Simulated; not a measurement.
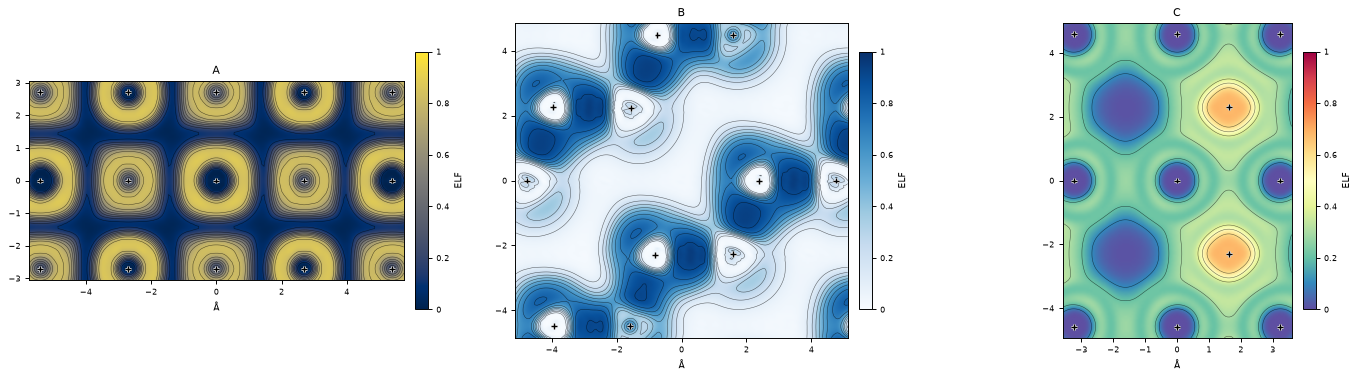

The ELF of 3 systems, each on a plane through atoms (crosses mark nuclei in the plane).

Level of theory: DFT PBE, scalar-relativistic, plane waves, PAW.

System 1: Al₁₅SiP₁₆ (cell charge −1, with a compensating background) (cell with a defect), the (101̄) plane of the calculation cell. 

System 2: In₂Pt, the (011) plane of the conventional cell. Space group Fm-3m.

```
In Pt
1.0
     6.47679    0.00000    0.00000
     0.00000    6.47679    0.00000
     0.00000    0.00000    6.47679
In Pt
8 4
Cartesian
  1.6192 1.6192 1.6192
  4.8576 4.8576 1.6192
  4.8576 1.6192 4.8576
  1.6192 4.8576 4.8576
  4.8576 1.6192 1.6192
  1.6192 4.8576 1.6192
  1.6192 1.6192 4.8576
  4.8576 4.8576 4.8576
  0.0000 0.0000 0.0000
  3.2384 3.2384 0.0000
  3.2384 0.0000 3.2384
  0.0000 3.2384 3.2384
```

System 3: BaSrO₂, the (110) plane of the conventional cell. Space group P4/mmm; a cell that goes back to a database of computed crystals (as listed there, or changed since), not necessarily the ambient phase.

Question: Match each panel to its system.

Answer: Panel A is system 3, BaSrO₂: the plane holds Ba, Sr and O. Ba–O (2.70 Å): the ELF is about 0.15 at the midpoint (a closed-shell, largely ionic contact). Panel B is system 1, Al₁₅SiP₁₆: the plane holds Si, Al and P. Si–P (2.33 Å): the ELF peaks at about 0.90 between the atoms. Panel C is system 2, In₂Pt: the plane holds In and Pt. In–Pt (2.80 Å): the ELF is about 0.35 at the midpoint.

Wall time of the runs: PBE single point (3 atoms), 7.4 s on one thread; PBE relaxation (32 atoms), 14 s on 4 threads; PBE cell relaxation (4 atoms), 49 s on one thread. They ran on Arm Neoverse V1. Launch command of the longest: `dft run input.yaml --threads 1 --pin off --max-ram 2560MiB --backend cpu --events-out ev --progress --plain --runs-dir out`. The times give a sense of scale, and aren't a controlled comparison. The hosts were shared, so the times are rough. The program was a development build.
